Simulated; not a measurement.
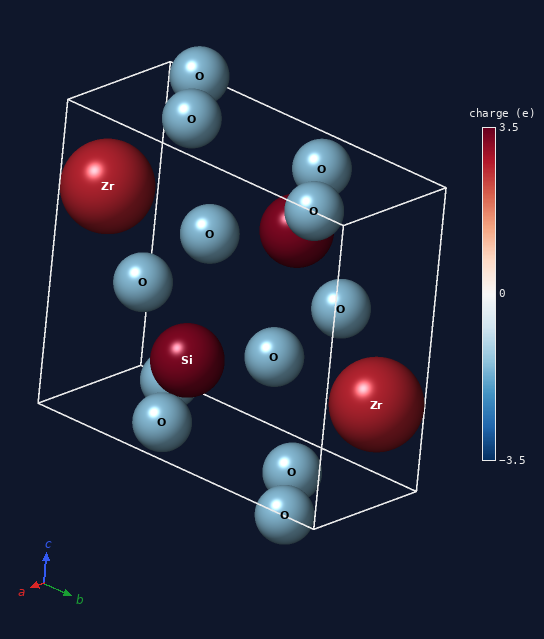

Drawn in the spheres-only manner and seen slightly off an axis. The outline marks the simulation cell. The atoms of this ZrSiO4 cell are coloured by their Bader charge.

Setup: DFT, PAW plane waves, PBEsol; 420 eV cutoff, k-point mesh 6×6×6, Fermi-Dirac smearing of 0.15 eV, no spin polarisation.

> Summarise the charge transfer.

Most positive: Si; most negative: O. Charges: about Zr +2.7 e; Si +3.2 e; O -1.5 e.

The picture shows a structure as deposited in the Crystallography Open Database, scaled to 104.3 % of the listed volume; the geometry isn't optimised. A calculation with the program used it as input.

At this level of theory the cell isn't at rest (stretched, at -10 GPa), so its distances can differ from those at equilibrium, the more so the softer the solid.

Time and hardware: the run behind this (12 atoms in its input) needed 2.7 min (wall time) on one thread (processor not recorded). The program was a development build.
